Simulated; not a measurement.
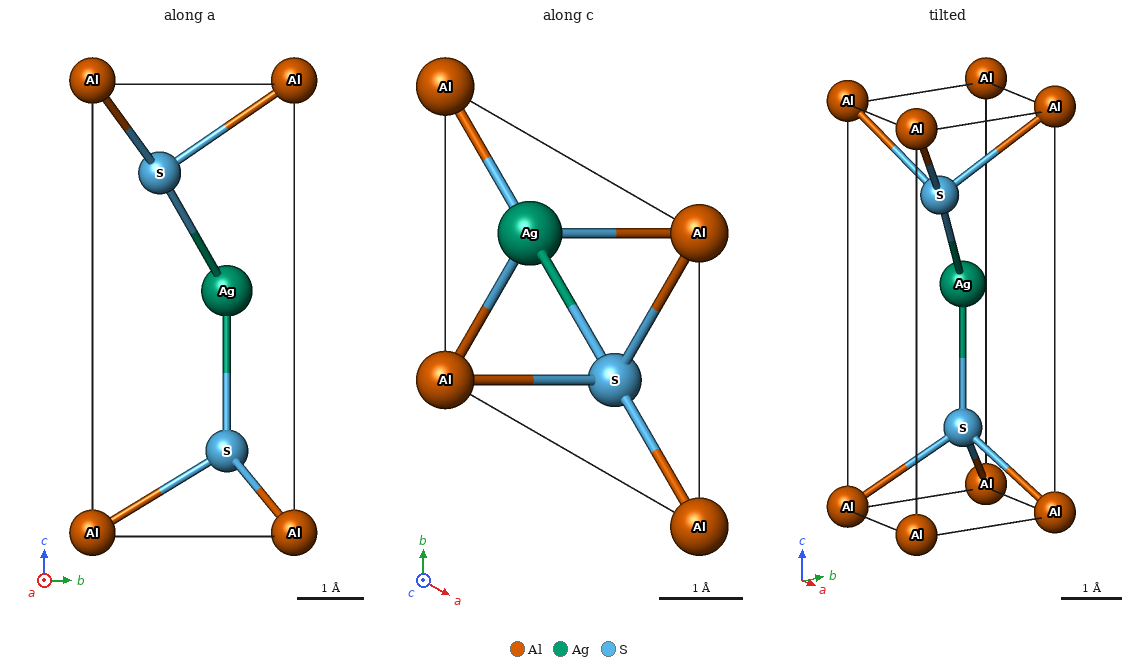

The crystal in a ball-and-stick representation, seen along the a axis, along the c axis and slightly off an axis. The lines enclose the conventional unit cell; boundary atoms appear with their images.

Lattice: a = 3.54 Å, b = 3.54 Å, c = 6.88 Å, α = 90.00°, β = 90.00°, γ = 120.00°.

Bonds are drawn for Ag–S up to 3.25 Å, Al–S up to 2.94 Å (cut-off distances).

### Count the atoms and give the formula.

AlAgS2. The cell holds 1 Al, 1 Ag, 2 S, counting shared atoms by their share.

### Identify the space group.

P3m1 (No. 156), with Al on 1a, Ag on 1b, S on 1b and S on 1c.

### How do the bonded atoms link up through the crystal?

The bonds build a three-dimensional framework.

Its origin is a structure as deposited in the Crystallography Open Database. Earlier steps of the study may have refined or changed the cell and positions. The program was used for an electronic-structure calculation on it.

Timing: the run behind this (4 atoms in its input, 2 SCF iterations) took 23 s on one thread of Arm Neoverse V1. Command: `dft run input.yaml --threads 1 --pin off --max-ram 2560MiB --backend cpu --events-out ev --progress --plain --runs-dir out`. The host was shared with other jobs. The program was a development build.
